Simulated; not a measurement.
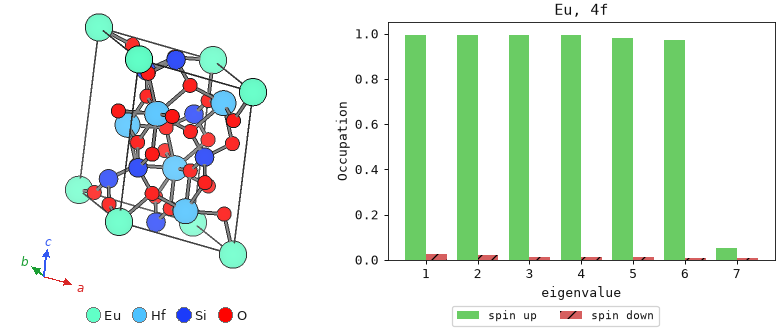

Eigenvalues of the local occupation matrix of the f shell (Löwdin-orthogonalised atomic projectors). The structure is drawn too.

The material is EuHf₅Si₆O₂₄ (defect cell), 36 atoms in the cell.

Level of theory: DFT PBE+U, scalar-relativistic, plane waves, PAW, Ueff = 6 eV on Eu f, spin-polarised, one k point, Γ, 420 eV cutoff, Gaussian smearing of 0.02 eV.

Q: How many states of the shell are filled, counting eigenvalues over 0.6?

A: Counting eigenvalues over 0.6 as filled, Eu has 6 filled f states (f⁶), 6 up and 0 down; the eigenvalues sum to 6.1. The small eigenvalues come from mixing with neighbours' orbitals.

The run may have settled in a state above the lowest, so this need not be the ground state. The atoms aren't at rest in this cell (largest force 3.1 eV/Å), so the relaxed material can differ. The k mesh is coarse for this system. Spin-orbit coupling is left out, which matters for Hf and Eu. Open shells can settle in several states, and this one need not be the lowest.

Timing: the PBE+U single point behind this (36 atoms in its input) took 1.9 min (wall time) on 8 threads of Arm Neoverse N1, with a peak memory of 0.97 GiB. The host was shared, so the time is rough. The program was a development build.
